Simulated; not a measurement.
System: BAs, space group F-43m (No. 216).

Starting cell:
```yaml
crystal:
  lattice:
    - [-2.39192, -2.39192, 0.00000]
    - [2.39192, -2.39192, 0.00000]
    - [0.00000, 0.00000, 9.56767]
  atoms:
    - { symbol: B, position: [0.50000, 0.50000, 0.18750] }
    - { symbol: B, position: [0.00000, 0.00000, 0.43750] }
    - { symbol: B, position: [0.50000, 0.50000, 0.68750] }
    - { symbol: B, position: [0.00000, 0.00000, 0.93750] }
    - { symbol: As, position: [0.50000, 0.00000, 0.31250] }
    - { symbol: As, position: [0.00000, 0.50000, 0.56250] }
    - { symbol: As, position: [0.50000, 0.00000, 0.81250] }
    - { symbol: As, position: [0.00000, 0.50000, 0.06250] }
```

Computed with an electronic-structure code: rigid opening of a crystal across a plane by lengthening cell vector c along the normal, one cut a cell, unrelaxed, by plane-wave density functional theory with PAW datasets, free energies less that of the undisturbed cell; scalar-relativistic. Level: r2SCAN, no spin polarisation.

wave cutoff 500 eV; k mesh 8×8×3; occupations Gaussian; smearing width 0.05 eV; k shift (0, 0, 0) (mesh steps); start relaxed; height of the cut 0 (fraction of cell vector c).

Describe the result: the separation energy, traction and gap on the k mesh against opening. The opening takes the values −0.30, 0.00, 0.25, 0.50, 0.75, 1.00, 1.50, 2.00, 3.00, 4.50, 6.00 Å.

The energy levels off at about 6640 mJ/m², the work of separating the two rigid halves, or 3320 mJ/m² for each new face on average. The energy rises on both sides of the starting structure, which is therefore the lowest of these points. The separation energy is 894.7 mJ/m² at opening −0.30 Å and 6641.2 mJ/m² at 6.00 Å; the lowest computed point is at opening 0.00 Å (0.0 mJ/m²), and no other minimum shows. The traction goes from −62 GPa at opening −0.30 Å to 0 GPa at 6.00 Å, not monotonically, with a high of 54 GPa at 0.50 Å.

```tsv
opening (Å)	separation energy (mJ/m²)	traction (GPa)	gap on the k mesh (eV)
-0.30	894.7	-62	0.442
0.00	0.0	0	1.384
0.25	488.6	36	0.847
0.50	1661.9	54	0.000
0.75	3025.8	49	0.000
1.00	4173.5	41	0.000
1.50	5471.2	20	0.000
2.00	6136.1	8	0.000
3.00	6528.0	2	0.000
4.50	6633.2	0	0.000
6.00	6641.2	0	0.000
```

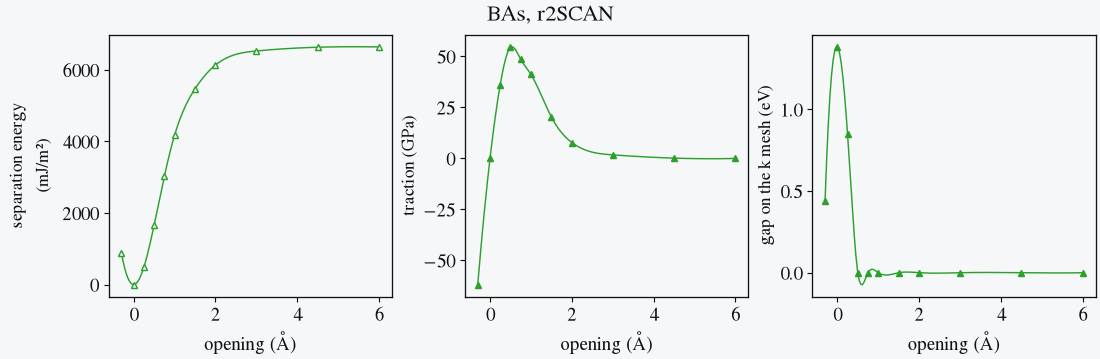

Note: gap closes along the scan on a mesh chosen for the insulator; odd k mesh can miss points on the zone edge.

Timing: 11 of the runs behind this (r2SCAN single point; inputs of 8 atoms) needed 18 to 40 s of wall time each (median 35 s), on 2 threads of Arm Neoverse V2. Launch command: `dft run input.yaml --threads 2 --pin off --max-ram 5120MiB --backend cpu --events-out ev --progress --plain --runs-dir out`. The hosts were shared, so the times are rough. The program was a development build.
